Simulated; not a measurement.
A series of calculations on Al₂₄P₂₄H and related structures

**1. Relaxation**

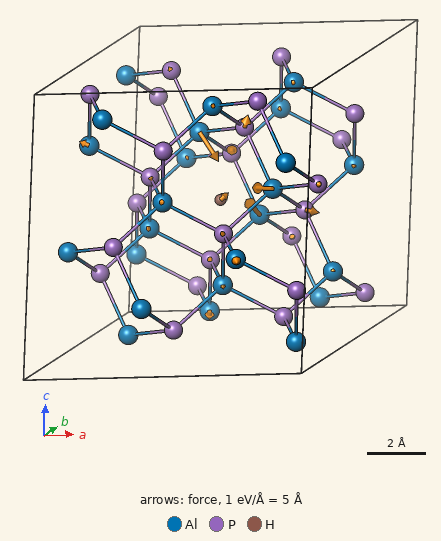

Starting geometry of a defect cell of composition Al24P24H with the computed forces as orange arrows. A ball-and-stick model of the cell of the calculation (origin shifted), seen slightly off an axis.

Case: H interstitial, charge +0, atoms relaxed at the host's cell.

These are results of DFT PBE, scalar-relativistic, plane waves, PAW, not measurements. Set-up: plane-wave cutoff 420 eV; k-point mesh 2 × 2 × 2; occupations gaussian; smearing width 0.01 eV; mesh shifted by (0.5, 0.5, 0.5); collinear spin; atoms relaxed in a fixed cell; force threshold 0.025 eV/Å; at most 45 steps.

What follows when this structure is relaxed?

Answer. It isn't relaxed: the largest force vector, on Al atoms, is 0.25 eV/Å. The final displacements follow the starting forces only in part (cosine between the two patterns 0.31). The energy falls by 88.7 meV per cell of the calculation in 5 geometry steps. Largest force component: 0.25 eV/Å at the start, 0.0078 eV/Å at the end. The largest move is that of the H atom, 0.73 Å along [1 1 1]. By element the largest moves are H 0.73 Å, Al 0.07 Å, P 0.04 Å. The cell doesn't change. Among the contacts that change: Al–P 2.382 → 2.412 Å. Among the angles between lasting bonds that change: Al–P–Al 109.4° → 104.6°, P–Al–P 109.4° → 111.9°, P–Al–P 109.4° → 107.1°.

**2. Relaxation**

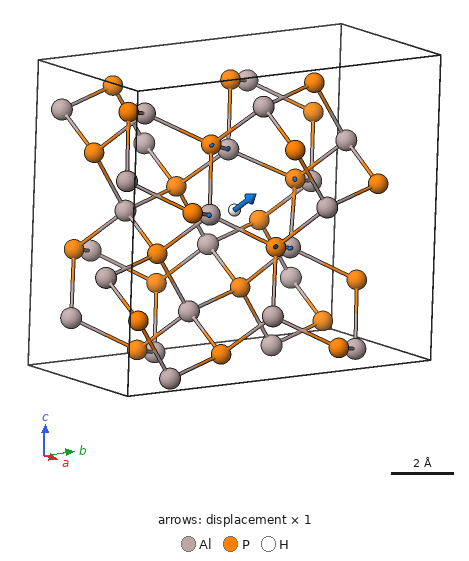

A relaxation of a defect cell of composition Al₂₄P₂₄H (cell charge +1). The starting structure is drawn; blue arrows show the displacements, at their true length.

Style: ball-and-stick. Shown: the cell of the calculation (origin shifted), slightly off an axis.

Case: H interstitial, charge +1, atoms relaxed at the host's cell.

All numbers below come from DFT PBE, scalar-relativistic, plane waves, PAW. (plane-wave cutoff 420 eV; k-point mesh 2 × 2 × 2; occupations gaussian; smearing width 0.01 eV; mesh shifted by (0.5, 0.5, 0.5); no spin polarisation; atoms relaxed in a fixed cell; force threshold 0.025 eV/Å; at most 45 steps)

> What happened in the run?

Over 7 geometry steps the energy falls by 0.772 eV per cell of the calculation. The largest force component goes from 0.53 to 0.0073 eV/Å. The largest move is that of the H atom, 1.03 Å along [1 1 1]. Largest moves by element: H 1.03 Å, Al 0.14 Å, P 0.12 Å. The cell doesn't change. Near-neighbour distances that change, for instance: Al–P 2.381 → 2.461 Å, Al–P 2.412 → 2.363 Å, Al–P 2.392 → 2.411 Å, Al–P 2.385 → 2.397 Å. Among the angles between lasting bonds that change: P–Al–P 111.9° → 103.3°, Al–P–Al 104.6° → 113.0°, P–Al–P 107.7° → 112.6°. The run took 2.3 min on 4 threads of Arm Neoverse V1 (shared host), peak memory 1.7 GiB.

Limits of the set-up: the cell is charged, on a uniform background, and energies carry no finite-size correction.

**3. Path**

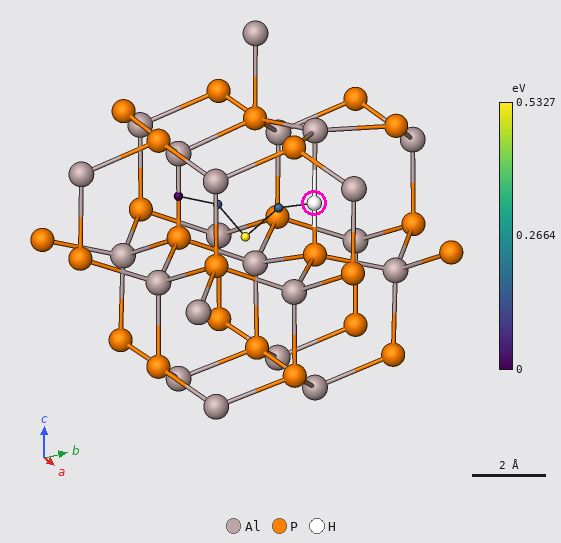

A nudged-elastic-band calculation for a defect cell of composition Al16P16H (cell charge +1) (33 atoms in the cell). Images are numbered from 0 (start) to 4 (end). The start is drawn whole; smaller spheres mark the moving atoms (H) in the later images, joined by lines and coloured by the energy of the image relative to the start. The picture is a ball-and-stick view of the atoms within 6.1 Å of the middle of the path, seen slightly off an axis. The moving atom is ringed, with any periodic copies. Bonds to atoms that aren't drawn are left out.

Computed with DFT PBEsol, scalar-relativistic, plane waves, PAW. Set-up: plane-wave cutoff 420 eV; k-point mesh 2 × 2 × 2; Gaussian smearing 0.02 eV; 3 movable images; climbing image.

### Describe the path and its energy.

The H atom travels furthest, 3.84 Å from end to end, along [−1 −1 0], on a path that bends up to 1.02 Å away from the straight line. At the highest image its nearest neighbour (P) is 1.81 Å away, against 1.44 Å at the start, and the surrounding atoms stand up to 0.30 Å off the mean of their end positions. Breaking: H–P (1.44 → 4.03 Å). Forming: H–P (4.01 → 1.44 Å). The barrier is about 0.53 eV in both directions, with image 2 at the top; the ends have the same energy. The band is converged.

Limits of the set-up: the periodic images lie only 7.7 Å apart, so the values are limited by the cell's size; the cell is charged, on a uniform background, and energies carry no finite-size correction.
